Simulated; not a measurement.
**A series of single points on NiHO₂**

System: NiHO₂ (P3m1, 4 atoms in the cell).
Method: Kohn-Sham DFT of a periodic cell, PBE, built-in PAW, spin-polarised.

The 5 runs differ only in the geometry, by an even scaling of the cell at fixed fractional positions. The structure derives from a Materials Project entry.

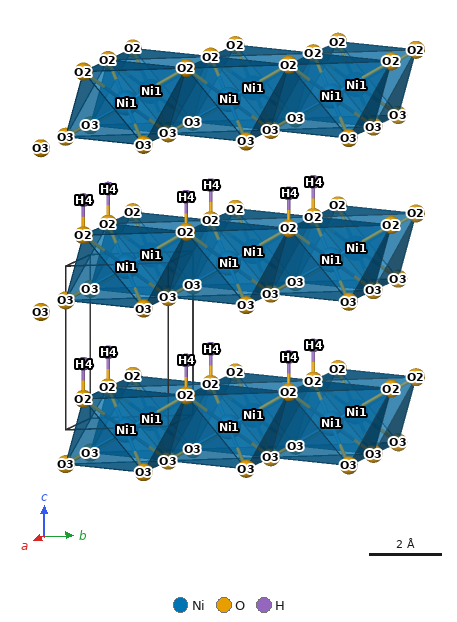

Figure 1. The structure of run 3 (polyhedral view of the cell of the calculation, repeated 2 × 3 × 2, seen slightly off an axis; polyhedra are completed across the faces of the cell; atoms are numbered from 1 in the order of the input).

**Input of run 3**
```yaml
crystal:
  lattice:
    - [2.9982853729, 0.0, 0.0]
    - [-1.4991426865, 2.5965913007, 0.0]
    - [0.0, 0.0, 4.6095766231]
  atoms:
    - { symbol: Ni, position: [0.3333333333, 0.6666666667, 0.007101], spin: 1.0 }
    - { symbol: O, position: [0.6666666667, 0.3333333333, 0.228834] }
    - { symbol: O, position: [0.0, 0.0, 0.790532] }
    - { symbol: H, position: [0.6666666667, 0.3333333333, 0.443563] }
hamiltonian:
  xc: pbe
  pseudopotentials: { kind: paw }
magnetization:
  spin_polarized: true
kpoints:
  mp_grid: { grid: [10, 10, 6] }
scf:
  occupations: { method: fermi_dirac, width: 0.05 }
output:
  forces: true
  stress: true
  eigenvalues: true
```

Command:
```bash
dft run input.yaml --threads 2 --pin off --max-ram 5120MiB --backend cpu --events-out ev --progress --plain --runs-dir out
```

Lattice vectors (Å) and fractional positions of run 3:
```
   2.998285    0.000000    0.000000
  -1.499143    2.596591    0.000000
   0.000000    0.000000    4.609577
Ni  0.333333  0.666667  0.007101
O   0.666667  0.333333  0.228834
O   0.000000  0.000000  0.790532
H   0.666667  0.333333  0.443563
```

Run 2 differs from it as follows:
```diff
-    - [2.9982853729, 0.0, 0.0]
-    - [-1.4991426865, 2.5965913007, 0.0]
-    - [0.0, 0.0, 4.6095766231]
+    - [2.9585683073, 0.0, 0.0]
+    - [-1.4792841537, 2.5621953129, 0.0]
+    - [0.0, 0.0, 4.5485154384]
```

**Results, with one run withheld**

| run | volume per atom (Å³) | free energy per atom, from the lowest run given (meV) | pressure (GPa) |
| --- | --- | --- | --- |
| 1 | 8.268 | 0.00 | 5.08 |
| 2 | 8.620 | ? | ? |
| 3 | 8.972 | 8.79 | −8.08 |
| 4 | 9.148 | 19.03 | −10.54 |
| 5 | 9.324 | 31.86 | −12.73 |

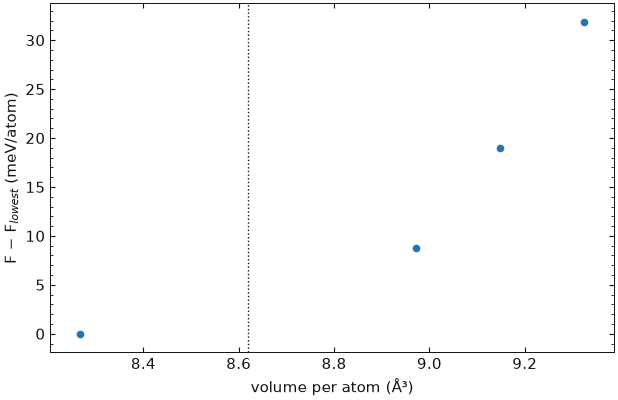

Figure 2. Free energy per atom of the runs given; the dotted line marks run 2.

Fit the runs given and predict run 2.

A quadratic polynomial in V^(−2/3) (the Birch–Murnaghan form), fitted to the 4 runs given, misses them by under 0.01 meV per atom. With x = V^(−2/3) − 0.23263 Å⁻², it reads F = 5.9721 − 2563.2 x + 1.728e+05 x² (meV per atom). At run 2 it gives −2.71 meV per atom, and the run itself gives −2.80. The slope of the fit gives a pressure −dF/dV of −2.22 GPa there, and the run prints −2.25 GPa. The fit has its minimum at 8.503 Å³ per atom, where V d²F/dV² gives 167 GPa. Cell shape and fractional positions are held, so this is the stiffness under even scaling; the relaxed bulk modulus wasn't computed and can be far lower in a crystal of layers, chains or molecules like this one.

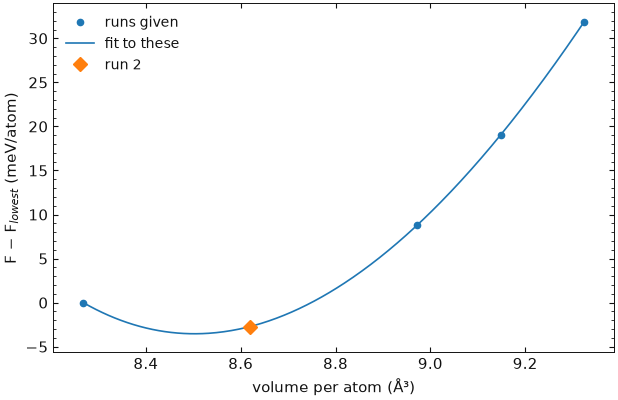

Figure 3. The fit and the withheld run.

**Output, shortened to warnings, some set-up lines, iterations and results (run 2)**
```
Basis set: ecut = 420 eV, 651 PW (Γ), exchange–correlation on 40×40×64 points (8 copies of the dense FFT grid, shifted against one another)
Symmetry: 6 space group operations
k-points: 72 of 600 (time reversal used)
Initial density: superposition of atomic densities (chi_scale 0.1, normalization cell, long waves kept (reshape's long-wave potential 0.16 eV rms))
[...]
SCF iter   1: F=—  HF=-6989.023405 eV  |F-HF|=—  |Δ(HF+E_count)|=         —  Δρ=1.97e-1 (↑8.96e-2 ↓1.97e-1)  dr2=2.35e1  dr2_m=1.03e0  M=0.389 μB ∫|m|=0.389 μB  β_m=0.30  …
SCF iter   2: F=—  HF=-6989.142023 eV  |F-HF|=—  |Δ(HF+E_count)|=   1.19e-1  Δρ=4.97e-2 (↑4.04e-2 ↓4.97e-2)  dr2=2.36e0  dr2_m=1.10e-1  M=0.993 μB ∫|m|=0.995 μB  β_m=0.31  …
SCF iter   3: F=—  HF=-6988.693186 eV  |F-HF|=—  |Δ(HF+E_count)|=   4.49e-1  Δρ=3.68e-2 (↑2.41e-2 ↓3.68e-2)  dr2=6.00e-1  dr2_m=6.20e-2  M=0.999 μB ∫|m|=1.005 μB  β_m=0.41  …
SCF iter   4: F=—  HF=-6988.722163 eV  |F-HF|=—  |Δ(HF+E_count)|=   2.90e-2  Δρ=3.14e-2 (↑2.72e-2 ↓3.14e-2)  dr2=1.02e0  dr2_m=2.86e-2  M=1.000 μB ∫|m|=1.013 μB  β_m=0.35  …
SCF iter   5: F=—  HF=-6988.606010 eV  |F-HF|=—  |Δ(HF+E_count)|=   1.16e-1  Δρ=1.43e-2 (↑6.18e-3 ↓1.43e-2)  dr2=4.02e-2  dr2_m=1.22e-2  M=1.000 μB ∫|m|=1.017 μB  β_m=0.51  …
[... 5 lines ...]
SCF iter  11: F=—  HF=-6988.617034 eV  |F-HF|=—  |Δ(HF+E_count)|=   1.54e-5  Δρ=1.12e-4 (↑1.12e-4 ↓7.37e-5)  dr2=4.67e-6  dr2_m=1.08e-6  M=1.000 μB ∫|m|=1.028 μB  β_m=0.57  …
SCF iter  12: F=—  HF=-6988.617034 eV  |F-HF|=—  |Δ(HF+E_count)|=   5.47e-7  Δρ=1.48e-5 (↑1.48e-5 ↓1.37e-5)  dr2=2.02e-8  dr2_m=5.57e-8  M=1.000 μB ∫|m|=1.028 μB  β_m=0.71  …
SCF iter  13: F=—  HF=-6988.617034 eV  |F-HF|=—  |Δ(HF+E_count)|=   7.53e-8  Δρ=4.71e-6 (↑3.52e-6 ↓4.71e-6)  dr2=1.02e-8  dr2_m=2.95e-9  M=1.000 μB ∫|m|=1.028 μB  β_m=0.76  …
SCF iter  14: F=-6988.617034 eV  HF=-6988.617034 eV  |F-HF|=1.66e-10  |Δ(HF+E_count)|=   2.26e-9  Δρ=8.64e-7 (↑7.62e-7 ↓8.64e-7)  dr2=2.54e-10  dr2_m=1.45e-10  M=1.000 μB …
SCF 1 converged in 14 iterations: F = -6988.617034 eV  dr2 = 2.54e-10
SCF converged after 14 iterations
Magnetization: 1.0000 μB (16.0000 up, 15.0000 down)
Absolute magnetization: 1.0276 μB (∫|ρ↑−ρ↓|, with the PAW one-centre terms)
Spin contamination: 0.0245 ħ² per cell (⟨S²⟩ above its minimum at these occupations)
Per-site moments (μB) at R_I (Å): [(0.8037537286744877, 0.8133749716275839), (0.030824753908886227, 0.4028879957735298), (0.08592240450854936, 0.8133749716275839), (0.003663273339385422, 0.4028879957735298)]
Free energy (F): -6988.617034 eV
Harris-Foulkes:  -6988.617034 eV  (|F-HF|=1.66e-10)
Internal energy: -6988.605148 eV  (E = F + TS)
E sigma→0 (E₀):  -6988.611091 eV
Entropy (-TS):   -0.011885 eV (-2.971 meV/atom)
Fermi energy:    8.075215 eV
--- Per-component energies (eV) ---
  E_band       = -490.279849
  E_kinetic    = 637.188332
  E_local      = -5778.027024  (includes V_loc(G=0)·N_el)
  E_nonlocal   = 732.298824
  E_hartree    = 2406.244115
  E_xc         = -238.422372
  E_vxc        = -305.373924  (∫ρ·V_xc dr)
  E_paw        = -1942.148270  (= ΣΔE_a)
  E_vpaw       = -588.858236  (= ΣTr[D̂ρ^β])
  E_aug_tail   = 0.004203  (compensation charges beyond the density's cutoff)
  E_ewald      = -2805.742955
  E_smearing   = -0.011885  (= −TS)
  E_closure    = -0.000000  (closes the sum)
  Σ components = -6988.617034   (vs F -6988.617034, Δ=0.00e0)
--- Forces (eV/Å), atoms counted from 1 ---
  atom   1  Ni    -0.00000000     0.00000000    -0.49335908
  atom   2  O     -0.00000000     0.00000000    -0.61693282
  atom   3  O      0.00000000    -0.00000000     0.70680483
  atom   4  H      0.00000000     0.00000000     0.40350683
  max |Σ_I F_I| component: 1.98e-5 eV/Å
--- Stress (GPa, compression-positive) ---
       -2.561001      -0.000000       0.000000
       -0.000000      -2.561001       0.000000
       -0.000000       0.000000      -1.615336
  P = ⅓ Tr σ = -2.2458 GPa (-22.458 kbar)
```

Cost: 5 timed runs behind this (PBE single point; inputs of 4 atoms) took 8.6 to 9.7 s of wall time each (median 9.2 s), on 2 threads of Arm Neoverse V1. The hosts were shared with other jobs. The program was a development build.
